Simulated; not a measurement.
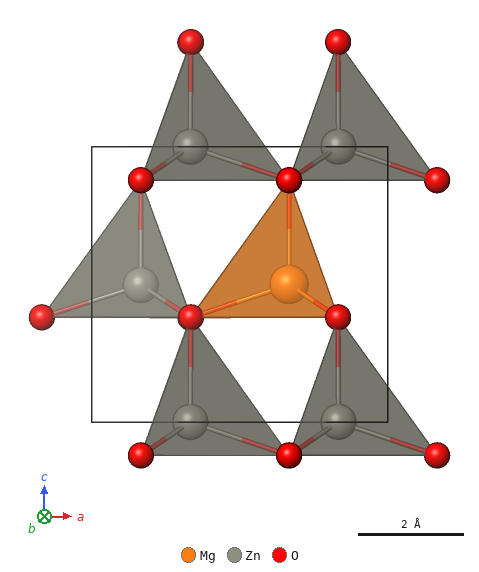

This is the input geometry for a relaxation of a crystal of MgZn7O8 (built on the database structure type). Style: polyhedral. Shown: the cell of the calculation, along the b axis.

All numbers below come from DFT, r2SCAN, plane waves, PAW.

Input file:
```yaml
crystal:
  lattice:
    - [6.5621283574, 0.0, 0.0]
    - [-3.2810641787, 5.6829698604, 0.0]
    - [0.0, 0.0, 5.2797951483]
  atoms:
    - { symbol: Mg, position: [0.6666666667, 0.3333333333, 0.5004276563] }
    - { symbol: Zn, position: [0.1658313986, 0.3316627973, 0.4979527084] }
    - { symbol: Zn, position: [0.8333721872, 0.1666278128, 0.0009032575] }
    - { symbol: Zn, position: [0.3332556256, 0.1666278128, 0.0009032575] }
    - { symbol: Zn, position: [0.6683372027, 0.8341686014, 0.4979527084] }
    - { symbol: Zn, position: [0.1658313986, 0.8341686014, 0.4979527084] }
    - { symbol: Zn, position: [0.8333721872, 0.6667443744, 0.0009032575] }
    - { symbol: Zn, position: [0.3333333333, 0.6666666667, 0.9987455327] }
    - { symbol: O, position: [0.6666666667, 0.3333333333, 0.8782902619] }
    - { symbol: O, position: [0.3333333333, 0.6666666667, 0.3792813609] }
    - { symbol: O, position: [0.6669187158, 0.8334593579, 0.8789783376] }
    - { symbol: O, position: [0.1665406421, 0.8334593579, 0.8789783376] }
    - { symbol: O, position: [0.1665406421, 0.3330812842, 0.8789783376] }
    - { symbol: O, position: [0.8321772824, 0.1678227176, 0.3805855393] }
    - { symbol: O, position: [0.3356454352, 0.1678227176, 0.3805855393] }
    - { symbol: O, position: [0.8321772824, 0.6643545648, 0.3805855393] }
kpoints:
  mp_grid: { grid: [6, 6, 4] }
hamiltonian:
  xc: r2scan
scf:
  occupations: { method: fermi_dirac, width: 0.02 }
relax:
  f_tol: 0.005
  cell: {}
```

What does the optimiser find from here?

Answer. No atom moves by more than 0.005 Å relative to the cell. The volume changes by −4.0 %, with a = b 6.562 → 6.478 Å (−1.3 %), c 5.280 → 5.199 Å (−1.5 %). Among the contacts that change: Zn2–O10 2.004 → 1.976 Å, Zn3–O11 2.000 → 1.972 Å, Zn2–O13 2.012 → 1.984 Å, Zn2–O14 1.995 → 1.967 Å. The space group stays P3m1 (No. 156). Over 3 accepted moves (4 points after the start) the energy falls by 0.144 eV per cell of the calculation. Largest force component: 0.084 eV/Å at the start, 0.0016 eV/Å at the end. Pressure: −5.55 GPa at the start and 0.00 GPa at the end. At 1 point the geometry stayed and the basis and grid were re-selected for the new cell (energy shift of 4.8 meV per cell of the calculation at most each time). Cost: 15 s on 1 × NVIDIA H100 80GB HBM3 with 2 threads of AMD EPYC 7R13 Processor (Zen 3), with other jobs on the host, peak memory 1.2 GiB.

After the run, drawn alike:

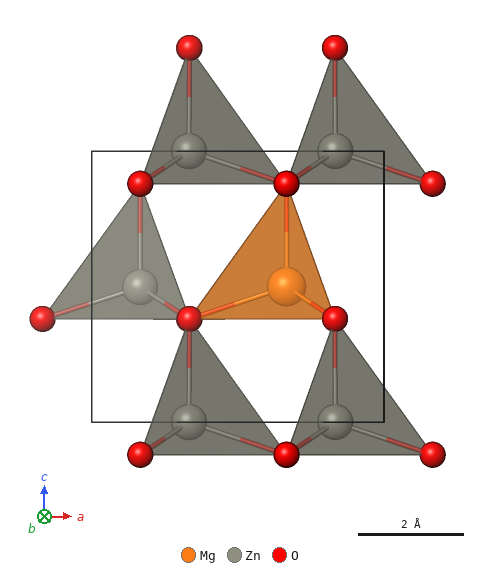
